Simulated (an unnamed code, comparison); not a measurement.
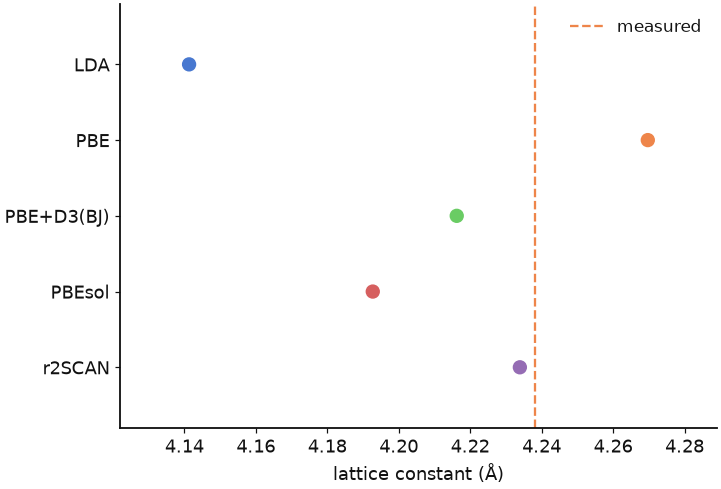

The figure shows the lattice constant a (P4/nmm, standard setting) by several levels of theory beside the measured value for BaFZnAs (tetragonal ZrCuSiAs-type), space group P4/nmm (No. 129).

How it was computed, with the unnamed code: density functional and related methods for the ideal system with static nuclei, beside a published experiment.

measurement temperature 300 K.

The measurement: powder XRD, Rietveld refinement; undoped polycrystal from solid-state reaction, minor BaF2 impurity.

Settings: LDA: 420 eV, k mesh 8×8×4, own relaxed cell; PBE: 420 eV, k mesh 8×8×4, own relaxed cell; PBE+D3(BJ): 420 eV, k mesh 8×8×4, own relaxed cell; PBEsol: 420 eV, k mesh 8×8×4, own relaxed cell; r2SCAN: 500 eV, k mesh 8×8×4, own relaxed cell.

Question: What is the measured value?

Answer: The measured value is 4.2380 Å.

Question: Which level comes nearest, and how far is each from the measurement?

Answer: Nearest: r2SCAN. From nearest to farthest: r2SCAN 4.234 (−0.1 %); PBE+D3(BJ) 4.216 (−0.5 %); PBE 4.270 (+0.7 %); PBEsol 4.193 (−1.1 %); LDA 4.141 (−2.3 %) (values in Å).

Keep in mind: about the measurement: Tiny BaF2 impurity; the patterns shown are of Mn-doped samples, so the value may come from the group's earlier work on the parent compound; about the measurement and the calculation: same axis of the same tetragonal phase; measured at 300 K, computed for static nuclei; runs made as convergence tests (coarser mesh, lower cutoff, thinner slab) are left out here.

Notes kept with the whole set of runs made for this paper; some concern runs or levels that aren't shown here:
- Cells, moduli and phonons were computed without spin-orbit coupling.
- The levels marked 'coarse k mesh' or 'cutoff lowered' are unconverged on purpose, to show what the saving costs.

The computed values:

```json
{"source": "LDA", "lattice constant (Å)": "4.141"}
{"source": "PBE", "lattice constant (Å)": "4.270"}
{"source": "PBE+D3(BJ)", "lattice constant (Å)": "4.216"}
{"source": "PBEsol", "lattice constant (Å)": "4.193"}
{"source": "r2SCAN", "lattice constant (Å)": "4.234"}
{"source": "measured", "lattice constant (Å)": "4.238"}
```

Wall times with 8 atoms in the input, where recorded: PBE single point (2 runs), 1.3 to 12 s each on 1 to 4 threads; LDA cell relaxation, 38 s on 4 threads; PBE+D3(BJ) cell relaxation, 40 s on 4 threads; PBEsol cell relaxation, 41 s on 4 threads; r2SCAN cell relaxation, 47 s on 4 threads; PBE cell relaxation (3 runs), 31 to 99 s each on 1 to 4 threads. They ran on Intel Xeon 6975P-C (Granite Rapids) or Intel Xeon at 2.7 GHz. Launch command of the longest: `dft run input.yaml --threads 1 --pin off --max-ram 2560MiB --backend cpu --events-out ev --progress --plain --runs-dir out`. The times give a sense of scale, and aren't a controlled comparison. The hosts were shared, so the times are rough. The unnamed code was a development build.
